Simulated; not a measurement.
System: ZnO.

Input file:

```
crystal:
  lattice:
    - [-1.639861941, -2.8403241992, 0.0]
    - [1.639861941, -2.8403241992, 0.0]
    - [0.0, -0.9467747331, 10.5875592408]
  atoms:
    - { symbol: Zn, position: [0.5157932006, 0.5157932006, 0.9052407961] }
    - { symbol: Zn, position: [0.599126534, 0.599126534, 0.4052407961] }
    - { symbol: Zn, position: [0.3074598673, 0.3074598673, 0.1552407961] }
    - { symbol: Zn, position: [0.224126534, 0.224126534, 0.6552407961] }
    - { symbol: O, position: [0.6508651327, 0.6508651327, 0.0948092039] }
    - { symbol: O, position: [0.5675317994, 0.5675317994, 0.5948092039] }
    - { symbol: O, position: [0.2758651327, 0.2758651327, 0.3448092039] }
    - { symbol: O, position: [0.1925317994, 0.1925317994, 0.8448092039] }
basis:
  ecutwfc: 520.0
kpoints:
  mp_grid: { grid: [9, 9, 3] }
hamiltonian:
  xc: pbe
  pseudopotentials: { kind: paw, paw: { folder: soft_1 } }
scf:
  occupations: { method: gaussian, width: 0.05 }
output:
  forces: true
  stress: true
  eigenvalues: true
  write_density: true
  write_potential: true
  elf: true
  volumetric_format: npy
```

Command:

```sh
dft run input.yaml --threads 2 --pin off --max-ram 4096MiB --backend cpu --events-out ev --progress --plain --runs-dir out
```

Below, planes, directions and counts refer to the conventional cell (a = 5.68 Å, b = 3.28 Å, c = 10.63 Å, α = 90.00°, β = 95.11°, γ = 90.00°).

Space group Cm; a point of a scan over the structure, not its minimum; not relaxed (largest force 0.6 eV/Å); PAW files of the earlier set (soft_1).

Method: DFT PBE, scalar-relativistic, plane waves, PAW.

> What will maps of the valence pseudo-density and electron localisation function show?

Zn–O (2.22 Å): ρ is about 0.35 e/Å³ halfway; the ELF peaks at about 0.85 in the valence shell of O, 0.6 Å from its nucleus, and is about 0.15 at the midpoint: no localised pair shows between them.

> Does the calculation make it a metal, or give it a gap?

It is gapped, with a Kohn–Sham gap of 0.61 eV at the computed k-points (the band edges may lie off the mesh, which would make the gap smaller).

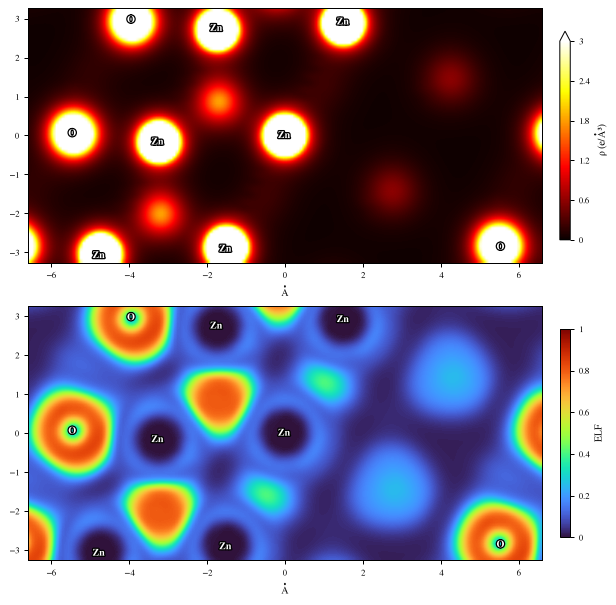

Computed valence pseudo-density and electron localisation function on the (111) plane of the conventional cell, in this order. Atoms just off the plane (O, 0.6 Å away) can leave unmarked features too.

Timing: the PBE single point behind this (8 atoms in its input) needed 64 s on 2 threads of Arm Neoverse N1, with a peak memory of 0.56 GiB. The host was shared, and the program was a development build.
